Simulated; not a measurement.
Single-point calculation of NaCoO2

- system: NaCoO2 (R-3m, 4 atoms in the cell)
- method: DFT, PBEsol, all-electron LAPW, scalar-relativistic; levels and slopes on a fine mesh, no spin polarisation

The structure derives from a Materials Project entry.

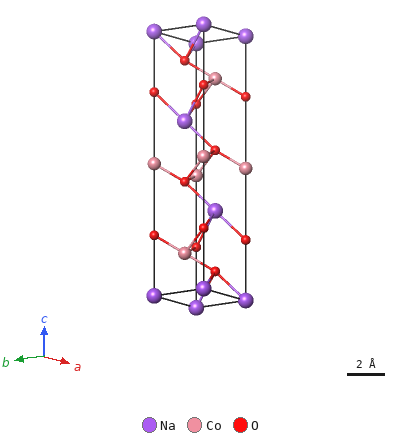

**Figure 1.** The input geometry (ball-and-stick view of the cell 3 times as large as that of the calculation, set on its symmetry axes, seen at an oblique angle). Near neighbours in the crystal (not all of them lie inside the picture): Na has 6 O at 2.31 Å; Co has 6 O at 1.92 Å; O has 3 Co at 1.92 Å and 3 Na at 2.31 Å.

**The input**
```yaml
crystal:
  lattice:
    - [1.4448509566, 0.83418508873, 5.12192496505]
    - [-1.4448509566, 0.83418508873, 5.12192496505]
    - [0.0, -1.66837017747, 5.12192496505]
  atoms:
    - { symbol: Na, position: [0.0, 0.0, 0.0] }
    - { symbol: Co, position: [0.5, 0.5, 0.5] }
    - { symbol: O, position: [0.229153149076, 0.229153149076, 0.229153149076] }
    - { symbol: O, position: [0.770846850924, 0.770846850924, 0.770846850924] }
kpoints:
  mp_grid: { grid: [10, 10, 10] }
scf:
  occupations: { method: fixed }
hamiltonian:
  xc: pbesol
  pseudopotentials: { kind: all_electron, lapw: { basis_error: 0.001 } }
output:
  forces: true
  stress: true
  eigenvalues: true
  eigenstates:
    nscf_kmesh: { grid: [16, 16, 16] }
    de_dk: true
    e_range: [-9, 10.85566811209]
checkpoint:
  write: ck
  write_wavefunctions: false
```

Command:
```bash
dft run input.yaml --threads 1 --pin off --max-ram 3072MiB --backend cpu --events-out ev --progress --plain --runs-dir out
```

**What the program printed**
```
LAPW: plane waves up to 10.839 Å⁻¹, error target 1.0e-3 eV per atom; small_component_spin mean_spin; O in spheres of 0.867 Å, 8 of its electrons in bands, Dirac shells []; Na in spheres of 1.058 Å, 9 of its electrons in bands, Dirac shells []; Co in spheres of 1.058 Å, 17 of its electrons in bands, Dirac shells [] (how accurate: hamiltonian.pseudopotentials.lapw.basis_error, Limitations)
Engine: dft, aarch64-unknown-linux-gnu
Pseudopotentials: kind: all_electron
Pseudopotential: Na, LAPW, valence charge 9, lapw/all_electron/scalar/gaussian/Na, Koelling and Harmon's equation, gaussian nucleus
Pseudopotential: Co, LAPW, valence charge 17, lapw/all_electron/scalar/gaussian/Co, Koelling and Harmon's equation, gaussian nucleus
Pseudopotential: O, LAPW, valence charge 8, lapw/all_electron/scalar/gaussian/O, Koelling and Harmon's equation, gaussian nucleus
Functional definition: PBEsol
  exchange = pbesol_x
  correlation = pbesol_c
davidson cushion auto → on  (no smearing: the cushion is to keep the highest requested band from converging to the state above it; pin scf.eigensolver.cushion to override)
Crystal: 4 atoms, lattice volume = 37.040 Å³
Basis set: ecut = 447.5933557151353 eV, 785 PW (Γ), FFT grids on a1−a3, a2−a3, a3, exchange–correlation at level 2
Bands: 26, of which v1, the nominal top of the filled ones, is band 21 counted from 1 (20 counted from 0)
Symmetry: 12 space group operations
Space group: R-3m (ITA 166), of the structure as read, at distance tolerance 3.3e-5 Å
k-points: 116 of 1000
Non-local potential: Na, projectors of the file, none
Non-local potential: Co, projectors of the file, none
Non-local potential: O, projectors of the file, none
Initial density: superposition of atomic densities (chi_scale 0.1, normalization cell, long waves kept (reshape's long-wave potential 0.16 eV rms))
Initial wavefunctions: plane waves of lowest kinetic energy (no species holds an atomic orbital)
Functional: x = pbesol(κ = 0.804, μ = 0.12345679012345678), c = pbesol(β = 0.046)
iter 1 solved again at ethr=9.52e-3 eV; its pass at ethr=1.00e-1 eV (dr2=4.00e0 eV) is discarded
SCF iter   1: F=—  HF=-46379.738637 eV  |F-HF|=—  |Δ(HF+E_count)|=         —  Δρ=1.03e-1  dr2=4.00e0  ethr=9.52e-3  ⟨swp⟩=2.0  Hψ=20336  notcnv=0
preconditioner: auto → none  [insulator: Δε(μ)=1.220 eV  Ē_g=16.034 eV  n_scr=16 (ndim 8)  ℏωp=32.3 eV  f_vac=0.000  ε∞_Penn≈5.1]
SCF iter   2: F=—  HF=-46382.346416 eV  |F-HF|=—  |Δ(HF+E_count)|=    2.61e0  Δρ=1.66e-1  dr2=1.32e1  ethr=9.52e-3  ⟨swp⟩=3.0  Hψ=9965  notcnv=0  recentre
SCF iter   3: F=—  HF=-46378.539093 eV  |F-HF|=—  |Δ(HF+E_count)|=    3.81e0  Δρ=6.36e-2  dr2=1.59e0  ethr=9.52e-3  ⟨swp⟩=3.0  Hψ=9616  notcnv=0
iter 4 solved again at ethr=1.25e-4 eV; its pass at ethr=3.80e-3 eV (dr2=5.25e-2 eV) is discarded
SCF iter   4: F=—  HF=-46377.942471 eV  |F-HF|=—  |Δ(HF+E_count)|=   5.97e-1  Δρ=1.20e-2  dr2=5.24e-2  ethr=1.25e-4  ⟨swp⟩=2.0  Hψ=16124  notcnv=0
SCF iter   5: F=—  HF=-46377.941601 eV  |F-HF|=—  |Δ(HF+E_count)|=         —  Δρ=1.09e-2  dr2=7.05e-2  ethr=1.25e-4  ⟨swp⟩=3.0  Hψ=10358  notcnv=0
the basis was enlarged: its passes take 742.5 KiB over the memory plan, 1 of 1 planned eigensolver slots
SCF iter   6: F=—  HF=-46377.915625 eV  |F-HF|=—  |Δ(HF+E_count)|=   2.60e-2  Δρ=1.19e-3  dr2=6.26e-4  ethr=1.25e-4  ⟨swp⟩=2.3  Hψ=9430  notcnv=0
SCF iter   7: F=—  HF=-46377.915302 eV  |F-HF|=—  |Δ(HF+E_count)|=   3.23e-4  Δρ=1.92e-4  dr2=6.60e-6  ethr=1.49e-6  ⟨swp⟩=2.6  Hψ=9476  notcnv=0
SCF iter   8: F=—  HF=-46377.915309 eV  |F-HF|=—  |Δ(HF+E_count)|=   6.46e-6  Δρ=1.07e-4  dr2=5.25e-6  ethr=1.57e-8  ⟨swp⟩=3.0  Hψ=10956  notcnv=0
SCF iter   9: F=—  HF=-46377.915307 eV  |F-HF|=—  |Δ(HF+E_count)|=   1.88e-6  Δρ=3.72e-5  dr2=6.50e-7  ethr=1.25e-8  ⟨swp⟩=2.0  Hψ=9396  notcnv=0
SCF iter  10: F=—  HF=-46377.915307 eV  |F-HF|=—  |Δ(HF+E_count)|=   2.35e-7  Δρ=6.45e-6  dr2=1.75e-8  ethr=1.55e-9  ⟨swp⟩=2.5  Hψ=9454  notcnv=0
SCF iter  11: F=—  HF=-46377.915307 eV  |F-HF|=—  |Δ(HF+E_count)|=   7.99e-9  Δρ=4.84e-7  dr2=7.89e-11  ethr=4.17e-11  ⟨swp⟩=3.0  Hψ=9730  notcnv=0
SCF iter  12: F=—  HF=-46377.915307 eV  |F-HF|=—  |Δ(HF+E_count)|=    0.00e0  Δρ=1.17e-7  dr2=4.96e-12  ethr=8.87e-12 (applied; sched 1.00e-12)  ⟨swp⟩=2.0  Hψ=9396  notcnv=0
SCF iter  13: F=-46377.915307 eV  HF=-46377.915307 eV  |F-HF|=0.00e0  |Δ(HF+E_count)|=  1.46e-11  Δρ=1.75e-8  dr2=8.04e-14  ethr=8.87e-12 (applied; sched 1.00e-12)  ⟨swp⟩=2.0  Hψ=9396  notcnv=0
SCF 1 converged in 13 iterations: F = -46377.915307 eV  dr2 = 8.04e-14
```

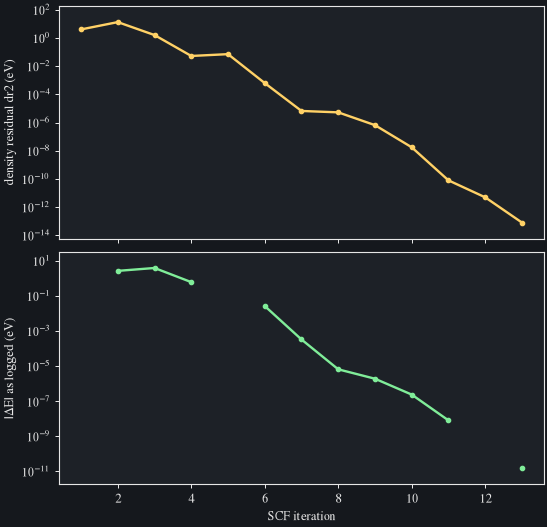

**Figure 2.** Convergence of the self-consistent field: density residual dr2 and size of the energy change against the SCF iteration. The residual comes down, with one marked jump up, by a factor of about 3, at step 2.

```
NSCF: frozen V_eff on 417 k-points
SCF converged after 13 iterations
Free energy (F): -46377.915307 eV
Harris-Foulkes:  -46377.915307 eV  (|F-HF|=0.00e0)
Internal energy: -46377.915307 eV  (E = F + TS)
E sigma→0 (E₀):  -46377.915307 eV
Fermi energy:    11.114382 eV
--- Per-component energies (eV) ---
  E_band       = -2468.688183
  E_kinetic    = 46929.791142
  E_xc         = -2423.763754
  E_electrostatic = -90883.942695  (all electrons and nuclei)
  E_smearing   = -0.000000  (= −TS)
  E_closure    = 0.000000  (closes the sum)
  E_atoms      = -46351.622102  (free atoms, spherical and without spin; not in F)
  Σ components = -46377.915307   (vs F -46377.915307, Δ=0.00e0)
  Basis errors (estimates in eV, not in F): energy 3.5e-4 per atom: plane waves 3.1e-4 (1.7e-4 summed), levels above the bands 0.0e0, relativity 4.2e-8, radial functions 4.6e-5, core shells 1.4e-7; eigenvalues (radial functions only) 1.1e-5; not estimated: angular momenta, meshes, grids; target (lapw.basis_error) 1.0e-3; muffin-tin radii O 0.867 Å, Na 1.058 Å, Co 1.058 Å
--- Forces (eV/Å), atoms counted from 1 ---
  atom   1  Na     0.00000000     0.00000000     0.00000000
  atom   2  Co     0.00000000     0.00000000    -0.00000000
  atom   3  O      0.00000000     0.00000000    -0.01210803
  atom   4  O      0.00000000    -0.00000000     0.01210803
  max |Σ_I F_I| component: 5.78e-19 eV/Å
--- Stress (GPa, compression-positive) ---
       -0.083636      -0.000000       0.000000
        0.000000      -0.083636      -0.000000
        0.000000      -0.000000      -0.063354
  P = ⅓ Tr σ = -0.0769 GPa (-0.769 kbar)
--- Band table (eV; the first three rows and the last of 116) ---
  k-point 0: bands = ["-493.4456", "-493.4456", "-83.7069", "-47.1709", "-47.1709", "-47.0258", "-39.9674", "-12.1650", "-11.9447", "-11.9447", "-9.0201", "-6.9456", "4.1962", "5.5420", "5.5420", "8.5489", "8.7744", "8.7744", "9.8728", "9.8728", "10.9332", "13.1288", "13.1288", "14.7900", "18.9352", "21.1339"]
  k-point 1: bands = ["-493.4456", "-493.4456", "-83.7063", "-47.1766", "-47.1722", "-47.0250", "-39.9637", "-12.1506", "-11.9845", "-11.9515", "-8.8928", "-6.9607", "4.3579", "5.3937", "5.6046", "8.0533", "8.4411", "8.6621", "10.0637", "10.1543", "10.9661", "12.8409", "13.0607", "15.2307", "19.3519", "21.3366"]
  k-point 2: bands = ["-493.4456", "-493.4456", "-83.7050", "-47.1915", "-47.1758", "-47.0227", "-39.9541", "-12.1132", "-12.0826", "-11.9693", "-8.5510", "-6.9991", "4.7588", "5.1314", "5.7682", "6.7777", "7.9104", "8.7378", "10.1940", "10.5023", "11.0009", "12.3224", "12.9415", "16.2749", "20.1044", "21.9058"]
  k-point 115: bands = ["-493.4456", "-493.4456", "-83.7069", "-47.1709", "-47.1709", "-47.0259", "-39.9673", "-12.2164", "-11.9448", "-11.9448", "-8.7285", "-7.2494", "4.9778", "5.5648", "5.5648", "7.2280", "8.7137", "8.7137", "9.8768", "9.8768", "11.0423", "13.1747", "13.1747", "16.5090", "18.0307", "20.2609"]
--- Fermi surface from the table of eigenstates not read: on its mesh, or on one of the eight of every second point, the electrons fill whole bands (an insulator's do; a metal wants a denser output.eigenstates.nscf_kmesh) ---
```

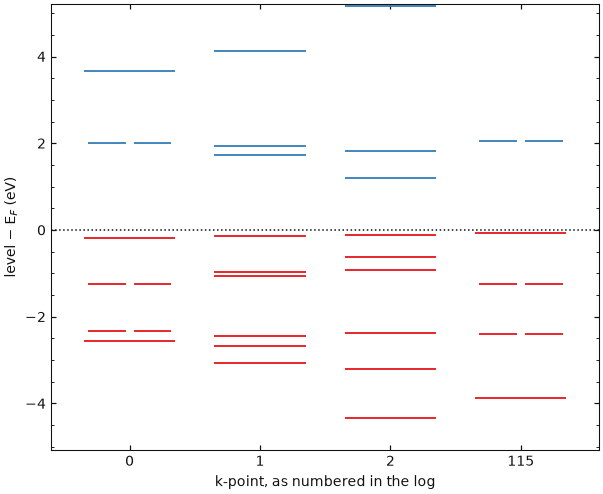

**Figure 3.** Kohn–Sham levels near the Fermi level (dotted) at the few k-points that the log prints; levels within 0.02 eV of each other stand side by side. Among these points the highest filled and lowest empty levels are 1.28 eV apart; the gap on the full mesh, 0.89 eV, has an edge at a point that isn't printed.

**Key numbers**

- outcome: converged
- space group (tolerance 0.01 Å): R-3m (166)
- electrons in bands (core shells apart): 42
- free energy: −46377.9153 eV
- Fermi energy: 11.114 eV
- gap on the k-point mesh: 0.89 eV
- pressure: −0.08 GPa
- largest force (length of the vector): 0.012 eV/Å
- hardware: 1 thread of Arm Neoverse V1, 24 GiB of memory available, shared host
- wall time: 3.9 min
- peak memory: 0.87 GiB
